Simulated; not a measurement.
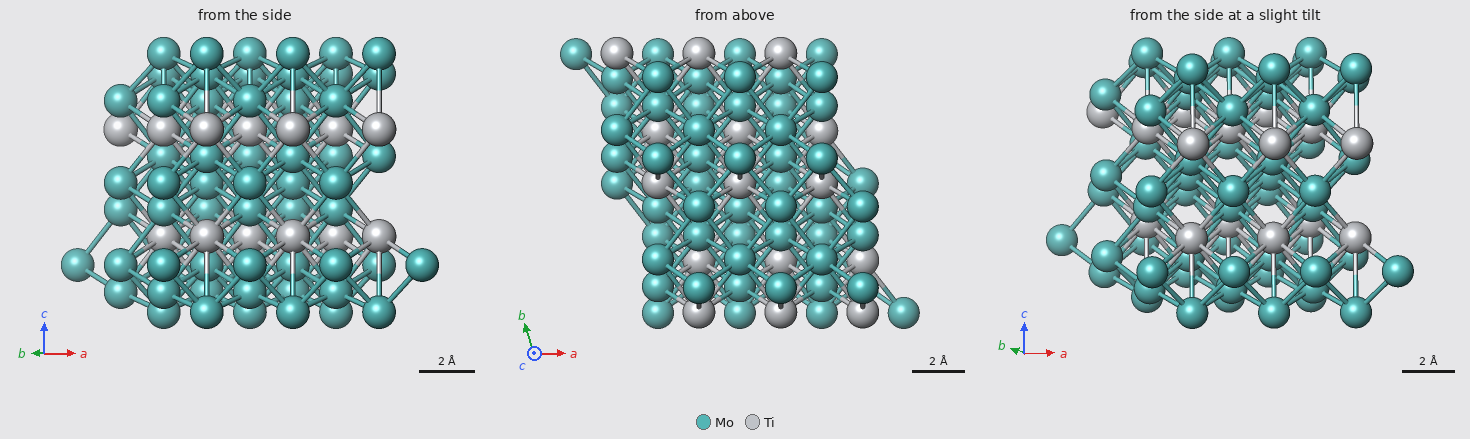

A ball-and-stick picture of a periodic slab, seen from the side, from above and from the side at a slight tilt. The surface normal points up in side views; the vacuum is left out. 3×2 cells are drawn in the plane, with atoms at the edges repeated.

The cell holds 2 Ti, 9 Mo. The slab was cut from bulk TiMo3 (Immm).

**Which atoms form the outer planes?**

The top face ends in Mo, the bottom face in Mo. The two faces are alike.

**Read the thickness off the scale bar.**

About 10 Å from the lowest to the highest atom.

**What layers make up the slab, from top to bottom?**

Eleven planes: Mo / Mo / Mo / Ti / Mo / Mo / Mo / Ti / Mo / Mo / Mo.

**What facet is shown?**

(0 1 1).

Provenance: a structure based on an entry of the Materials Project, from which, or from its relaxed cell, a slab was cut. The atoms were relaxed in a fixed cell with DFT PBE, scalar-relativistic, plane waves, PAW.

The PBE relaxation behind this (11 atoms in its input) took 19 min of wall time on one thread (processor not recorded). The command was `dft run input.yaml --threads 1 --pin off --max-ram 3072MiB --backend cpu --events-out ev --progress --plain --runs-dir out`. The program was a development build.
